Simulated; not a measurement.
## LuAl₂Ge₂: band-structure calculation

System: LuAl₂Ge₂ (P-3m1, 5 atoms in the cell).
Method: DFT PBE, scalar-relativistic, plane waves, PAW, no spin polarisation.

The structure derives from an entry of the Crystallography Open Database. Figures and captions count atoms from 1; the log counts them from 0 in places.

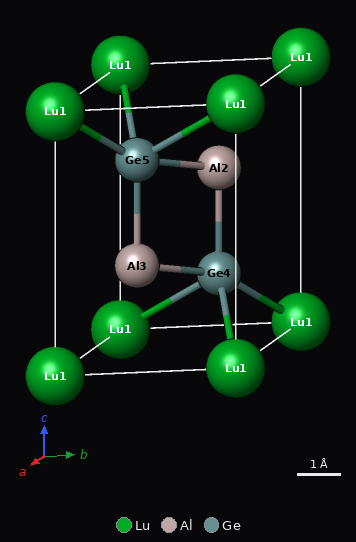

**Figure 1.** The structure (ball-and-stick view of the cell of the calculation, seen slightly off an axis; atoms are numbered from 1 in the order of the input). Near neighbours in the crystal (not all of them lie inside the picture): Lu has 6 Ge at 2.96 Å; Al has 4 Ge at 2.55 to 2.57 Å; Ge has 4 Al at 2.55 to 2.57 Å and 3 Lu at 2.96 Å.

## Input
```yaml
crystal:
  lattice:
    - [4.281388164, 0.0, 0.0]
    - [-2.140694082, 3.7077909135, 0.0]
    - [0.0, 0.0, 6.439622628]
  atoms:
    - { symbol: Lu, position: [0.0, 0.0, 0.0] }
    - { symbol: Al, position: [0.3333333333, 0.6666666667, 0.6509284961] }
    - { symbol: Al, position: [0.6666666667, 0.3333333333, 0.3490715039] }
    - { symbol: Ge, position: [0.3333333333, 0.6666666667, 0.2515100745] }
    - { symbol: Ge, position: [0.6666666667, 0.3333333333, 0.7484899255] }
basis:
  ecutwfc: 420
  ecutrho_ratio: 4
kpoints:
  mp_grid: { grid: [8, 8, 4] }
  band_path:
    path:
      - [[0.0, 0.0, 0.0], [0.5, 0.0, 0.0], [0.33333333, 0.33333333, 0.0], [0.0, 0.0, 0.0], [0.0, 0.0, 0.5], [0.5, 0.0, 0.5], [0.33333333, 0.33333333, 0.5], [0.0, 0.0, 0.5]]
      - [[0.5, 0.0, 0.5], [0.5, 0.0, 0.0]]
      - [[0.33333333, 0.33333333, 0.5], [0.33333333, 0.33333333, 0.0]]
    npoints: 14
hamiltonian:
  xc: pbe
scf:
  occupations: { method: gaussian, width: 0.05 }
  n_extra_bands: 21
output:
  forces: true
  stress: true
  eigenvalues: true
  populations: true
  hubbard: { sites: [{ species: Lu, l: f }] }
  dos: { projected: true, de: 0.02, nscf_kmesh: { grid: [12, 12, 6] } }
  bader: true
  write_density: true
  write_potential: true
  elf: true
  volumetric_format: npy
```

Launch command:
```bash
dft run input.yaml --threads 4 --pin off --max-ram 8192MiB --backend cpu --events-out ev --progress --plain --runs-dir out
```

## The program's output
```
Lu: projections on atomic orbitals take those of the free atom [Kr 4d10] 4f14 5s2 5p6 5d1 6s2, of charge +0.00 (hamiltonian.pseudopotentials.projection_atoms); the dataset's partial waves leave at most 5.1e-5 of an orbital's norm unspanned inside its sphere
scf.n_extra_bands = 21 over 30 filled bands (N_el = 59.0): the run solves 51 bands
Engine: dft, x86_64-unknown-linux-gnu
Pseudopotentials: kind: paw
Pseudopotential: Lu, paw, valence charge 25, recommended cutoff 420 eV (normal), Lu.paw
Pseudopotential: Al, paw, valence charge 3, recommended cutoff 420 eV (normal), Al.paw
Pseudopotential: Ge, paw, valence charge 14, recommended cutoff 420 eV (normal), Ge.paw
Functional definition: PBE
  parameter kappa = 0.804
  parameter beta = 0.06672455060314922
  exchange = pbe_x(kappa = kappa, mu = beta*pi^2/3)
  correlation = pbe_c(beta = beta)
Crystal: 5 atoms, lattice volume = 102.226 Å³
Basis set: ecut = 420 eV, 1983 PW (Γ), exchange–correlation on 60×60×90 points (8 copies of the dense FFT grid, shifted against one another)
Bands: 51, of which v1, the nominal top of the filled ones, is band 30 counted from 1 (29 counted from 0)
Symmetry: 12 space group operations
Space group: P-3m1 (ITA 164), of the structure as read, at distance tolerance 4.7e-5 Å
k-points: 35 of 256
Non-local potential: Lu, projectors of the file, l = 0: 3, l = 1: 2, l = 2: 2, l = 3: 3
Non-local potential: Al, projectors of the file, l = 0: 2, l = 1: 2, l = 2: 1
Non-local potential: Ge, projectors of the file, l = 0: 2, l = 1: 2, l = 2: 3, l = 3: 1
PAW form: soft (Blöchl's): semilocal exchange-correlation on the pseudo side does not see the compensation charge
PAW one-centre angular grid: Lu, 590 points (default); XC on 64 Gauss nodes
PAW one-centre angular grid: Al, 110 points (default); XC on 64 Gauss nodes
PAW one-centre angular grid: Ge, 590 points (default); XC on 64 Gauss nodes
Initial density: superposition of atomic densities (neutral atoms: chi_scale 0, normalization atom), corrected by the library's trained network
Initial wavefunctions: pseudopotential atomic-orbital guess
Functional: x = pbe(κ = 0.804, μ = 0.2195149727645171), c = pbe(β = 0.06672455060314922)
SCF iter   1: F=—  HF=-24399.110046 eV  |F-HF|=—  |Δ(HF+E_count)|=         —  Δρ=1.21e-3  dr2=3.46e-3  ethr=1.77e-3  ⟨swp⟩=6.9  Hψ=9123  notcnv=0  defer=272
preconditioner: auto → Resta (q_TF=auto, 2.489 Å⁻¹)  ε∞=2.7  [insulator: Δε(μ)=0.095 eV  Ē_g=20.984 eV  σ=0.050 eV  W_gap=0.64  n_scr=22 (ndim 8)  ℏωp=27.7 eV  f_vac=0.008  D(μ)=1.92/eV (n_scr^D=8)  ε∞_Penn≈2.7]
SCF iter   2: F=—  HF=-24399.107317 eV  |F-HF|=—  |Δ(HF+E_count)|=   2.73e-3  Δρ=6.65e-4  dr2=5.61e-4  ethr=5.87e-6  ⟨swp⟩=2.6  Hψ=3375  notcnv=0  defer=414
SCF iter   3: F=—  HF=-24399.107309 eV  |F-HF|=—  |Δ(HF+E_count)|=   8.23e-6  Δρ=3.57e-4  dr2=1.52e-4  ethr=9.51e-7  ⟨swp⟩=2.0  Hψ=2307  notcnv=0  defer=414
SCF iter   4: F=—  HF=-24399.107305 eV  |F-HF|=—  |Δ(HF+E_count)|=   3.46e-6  Δρ=1.49e-4  dr2=2.12e-5  ethr=2.57e-7  ⟨swp⟩=3.0  Hψ=2701  notcnv=0  defer=414
SCF iter   5: F=—  HF=-24399.107161 eV  |F-HF|=—  |Δ(HF+E_count)|=   1.44e-4  Δρ=5.10e-5  dr2=1.80e-6  ethr=3.60e-8  ⟨swp⟩=3.0  Hψ=3043  notcnv=0  defer=414
SCF iter   6: F=—  HF=-24399.107162 eV  |F-HF|=—  |Δ(HF+E_count)|=   8.56e-7  Δρ=1.77e-5  dr2=1.62e-7  ethr=3.05e-9  ⟨swp⟩=2.1  Hψ=2311  notcnv=0  defer=414
SCF iter   7: F=-24399.107162 eV  HF=-24399.107162 eV  |F-HF|=9.86e-10  |Δ(HF+E_count)|=   4.74e-9  Δρ=1.26e-5  dr2=5.17e-8  ethr=1.69e-10  ⟨swp⟩=18.9  Hψ=18184  notcnv=0
SCF 1 converged in 7 iterations: F = -24399.107162 eV  dr2 = 5.17e-8
  Residual-converged pass: ⟨swp⟩=1.0  Hψ=1925  notcnv=0  max |occ|·‖R‖ = 7.1e-9 eV (tolerance 1.0e-8 eV)  dr2=5.17e-8  dr2_onsite=3.28e-8  max |Δocc| = 2.2e-12
  greatest PAW one-centre occupation: 0.998 electrons in one spin orbital (limit 2), on the Ge atom at site 4 (counted from 0), in its partial waves of l = 2
NSCF: frozen V_eff on 129 k-points
NSCF: frozen V_eff on 100 k-points
SCF converged after 7 iterations
Free energy (F): -24399.107162 eV
Harris-Foulkes:  -24399.107162 eV  (|F-HF|=9.86e-10)
Internal energy: -24399.104744 eV  (E = F + TS)
E sigma→0 (E₀):  -24399.105953 eV
Entropy (-TS):   -0.002418 eV (-0.484 meV/atom)
Fermi energy:    10.692513 eV
--- Per-component energies (eV) ---
  E_band       = -298.618451
  E_kinetic    = 688.036866
  E_local      = -13179.306527  (includes V_loc(G=0)·N_el)
  E_nonlocal   = 1433.409721
  E_hartree    = 5743.303658
  E_xc         = -449.972859
  E_vxc        = -447.147481  (∫ρ·V_xc dr)
  E_paw        = -12348.250767  (= ΣΔE_a)
  E_vpaw       = -280.221846  (= ΣTr[D̂ρ^β])
  E_aug_tail   = 0.000628  (compensation charges beyond the density's cutoff)
  E_ewald      = -6286.325465
  E_smearing   = -0.002418  (= −TS)
  E_closure    = 0.000000  (closes the sum)
  Σ components = -24399.107162   (vs F -24399.107162, Δ=0.00e0)
--- Forces (eV/Å), atoms counted from 1 ---
  atom   1  Lu    -0.00000000     0.00000000     0.00000000
  atom   2  Al    -0.00000000    -0.00000000    -0.00069066
  atom   3  Al     0.00000000     0.00000000     0.00069066
  atom   4  Ge    -0.00000000    -0.00000000    -0.00020241
  atom   5  Ge     0.00000000     0.00000000     0.00020241
  max |Σ_I F_I| component: 2.89e-18 eV/Å
--- Stress (GPa, compression-positive) ---
        0.016694       0.000000       0.000000
        0.000000       0.016694       0.000000
        0.000000      -0.000000      -0.001138
  P = ⅓ Tr σ = 0.0108 GPa (0.108 kbar)
--- Band table (eV; the first three rows and the last of 35) ---
  k-point 0: bands = ["-46.1511", "-16.8381", "-16.8381", "-16.8361", "-13.7603", "-13.7603", "-13.7509", "-13.7509", "-13.7383", "-13.7373", "-13.7300", "-13.7300", "-13.7251", "-13.7251", "-0.9781", "1.3945", "4.6087", "5.0521", "5.0569", "5.0569", "5.0810", "5.0810", "5.0814", "5.0903", "8.0648", "8.0648", "9.6612", "10.3512", "10.3512", "11.4474", "11.4474", "11.4644", "11.6622", "12.3490", "12.5554", "12.5554", "12.7784", "12.7784", "15.6329", "15.8144", "18.6241", "18.6241", "18.8750", "18.8750", "18.9236", "19.2056", "19.9300", "19.9300", "21.1758", "23.8476", "23.8476"]
  k-point 1: bands = ["-46.1511", "-16.8381", "-16.8381", "-16.8362", "-13.7593", "-13.7593", "-13.7516", "-13.7516", "-13.7385", "-13.7371", "-13.7297", "-13.7297", "-13.7257", "-13.7257", "-0.7810", "0.8411", "5.0045", "5.0558", "5.0558", "5.0657", "5.0813", "5.0813", "5.0903", "5.5795", "8.2568", "8.2568", "9.4368", "9.7192", "9.7192", "10.0457", "11.2707", "11.2707", "11.5224", "12.9646", "12.9646", "13.7656", "13.7995", "13.7995", "14.6864", "16.7807", "16.7807", "17.0015", "17.8554", "18.6687", "18.6687", "19.9892", "21.0901", "21.0901", "21.5701", "23.6151", "24.0800"]
  k-point 2: bands = ["-46.1511", "-16.8381", "-16.8381", "-16.8363", "-13.7580", "-13.7580", "-13.7526", "-13.7526", "-13.7387", "-13.7369", "-13.7292", "-13.7292", "-13.7264", "-13.7264", "-0.4081", "0.2025", "5.0215", "5.0546", "5.0546", "5.0672", "5.0815", "5.0815", "5.0903", "7.2601", "7.5987", "8.6865", "8.6865", "9.0083", "9.0083", "10.1097", "11.0796", "11.0796", "11.2468", "13.8320", "13.8320", "13.9489", "14.6600", "14.6600", "15.6673", "15.6673", "15.7921", "15.9965", "17.5258", "17.5258", "18.0937", "19.7781", "22.5940", "22.5940", "22.9049", "24.1797", "24.1797"]
  k-point 34: bands = ["-46.1502", "-16.8746", "-16.8629", "-16.8293", "-13.7574", "-13.7574", "-13.7542", "-13.7517", "-13.7366", "-13.7363", "-13.7280", "-13.7280", "-13.7262", "-13.7254", "1.1802", "1.5211", "4.3500", "4.4515", "5.0592", "5.0748", "5.0758", "5.0785", "5.0821", "5.0857", "5.0862", "6.2699", "6.6567", "8.5382", "9.0248", "11.2821", "11.6441", "12.9663", "13.1390", "13.9720", "14.0434", "14.4731", "15.0833", "15.4853", "15.9911", "17.0169", "17.0228", "17.8289", "18.6673", "19.5297", "21.8209", "22.0516", "22.2846", "22.9884", "23.3290", "23.6977", "23.9905"]
--- Löwdin populations: 5 sites ---
  site symbol       q [e]
     0     Lu     24.6249
     1     Al      2.6804
     2     Al      2.6804
     3     Ge     14.4364
     4     Ge     14.4364
  spilling = 0.002399 (of n_electrons = 59.000000)
--- Bader charges: 5 sites ---
  site symbol  charge [e]  shift [e]
     0     Lu      1.4878     0.0000
     1     Al      1.5224     0.0031
     2     Al      1.5224     0.0031
     3     Ge     -2.2663     0.0031
     4     Ge     -2.2664     0.0031
  estimated error of the sums over rays = 6.3e-4 e
--- Occupation matrices: 1 shell (Löwdin-built; ε = 2.00e-2, provisional) ---
  Lu0 f_4F: site group D3d (-3m)
  Lu0 f_4F -      Tr n = 6.9958  λ = 0.999 0.999 0.999 1.000 1.000 1.000 1.000  [7× z3 0.14 Eu(0.57)]
  Tr n, λ and their labels are of the run-group-symmetrised matrices; stabiliser: 24 of 24 elements of G0×{1,Θ} (closed), max defect 5.0e-15 at τ = 4.2e-3
```

## File populations.tsv
```
# site	symbol	l	j	q
# orbitals = lowdin
# n_electrons = 59.000000
# spilling = 0.002399
# projection_atom_Lu: [Kr 4d10] 4f14 5s2 5p6 5d1 6s2
0	Lu	0_5S	-	1.978914
0	Lu	0_6S	-	0.404209
0	Lu	1_5P	-	5.981001
0	Lu	2_5D	-	2.269243
0	Lu	3_4F	-	13.991536
1	Al	0_3S	-	0.847735
1	Al	1_3P	-	1.832633
2	Al	0_3S	-	0.847735
2	Al	1_3P	-	1.832633
3	Ge	0_4S	-	1.266458
3	Ge	1_4P	-	3.175996
3	Ge	2_3D	-	9.993961
4	Ge	0_4S	-	1.266458
4	Ge	1_4P	-	3.175996
4	Ge	2_3D	-	9.993961
```

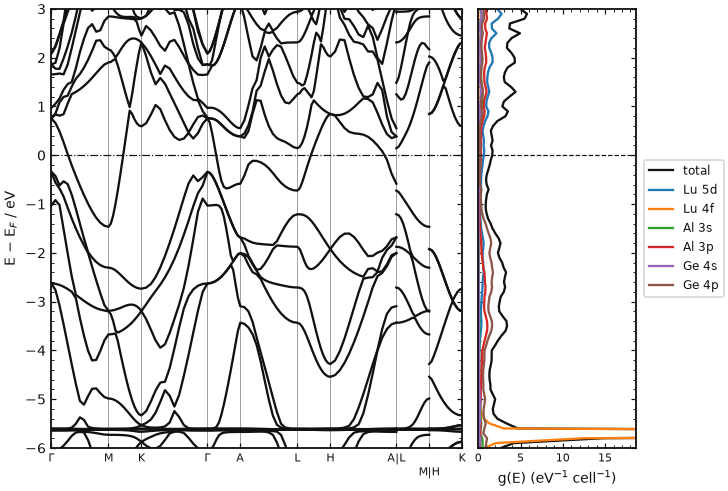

**Figure 2.** Band structure along Γ–M–K–Γ–A–L–H–A|L–M|H–K and density of states (projected on Löwdin-orthogonalised atomic shells), with energies from the Fermi level. Bands cross the Fermi level: a metal at this level of theory.

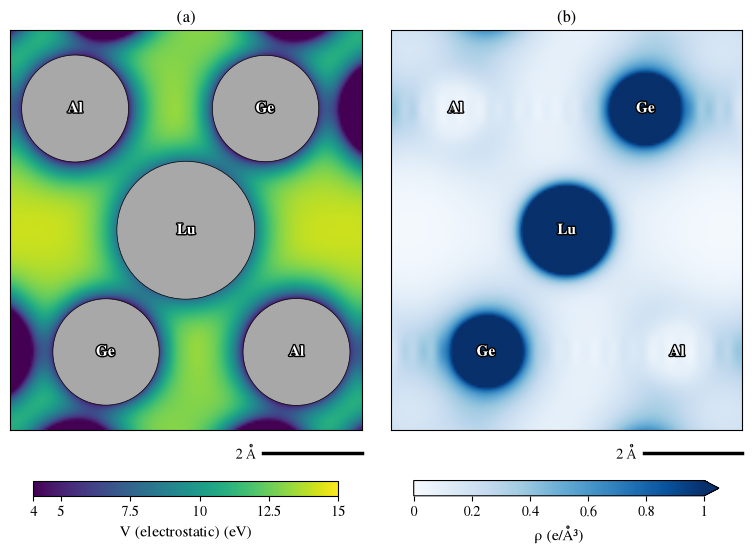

**Figure 3.** (a) electrostatic potential (local pseudopotential plus Hartree) felt by an electron; (b) valence pseudo-density on the (110) plane of the conventional cell. Grey discs, where drawn, cover atomic cores. The section cuts through Lu, Al and Ge sites. Lu–Ge (2.96 Å): the density is about 0.21 e/Å³ at the midpoint. Away from the nuclei the density in this plane falls to 0.02 e/Å³ at its lowest. Outside the cores the potential energy rises away from the atoms and is highest about 2.6 Å from the nearest atoms; outside the discs it spans about 10 eV, and its zero is arbitrary. The plotted fields are those of the smooth pseudo-waves, so they aren't physical inside the PAW spheres.

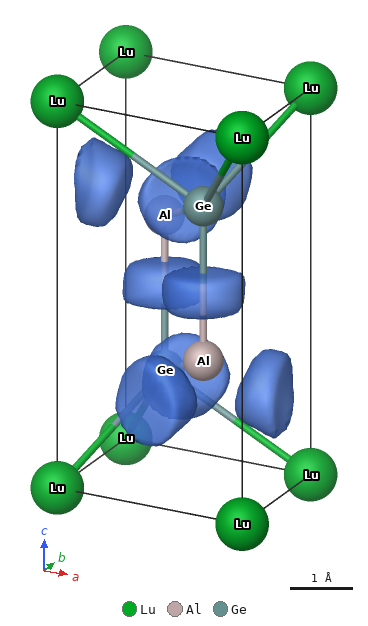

**Figure 4.** Isosurface of the ELF at 0.65 (blue), seen slightly off an axis. Only the valence region is drawn (cores and ρ < 0.01 e/Å³ removed). Sticks mark near contacts. The outline is the cell set on symmetry axes. Values along some short contacts: Lu–Ge (2.96 Å): the ELF is about 0.30 at the midpoint (a largely ionic contact).

## Results in brief

- outcome: converged
- space group (tolerance 0.01 Å): P-3m1 (164)
- electrons treated: 59
- free energy: −24399.1072 eV
- Fermi energy: 10.693 eV
- gap on the k-point mesh: none (metallic)
- pressure: 0.01 GPa
- largest force (length of the vector): 0.001 eV/Å
- hardware: 4 threads of AMD EPYC (Zen 5), 64 GiB of memory available, shared host
- wall time: 11 s (CPU time 42 s)
- peak memory: 0.73 GiB
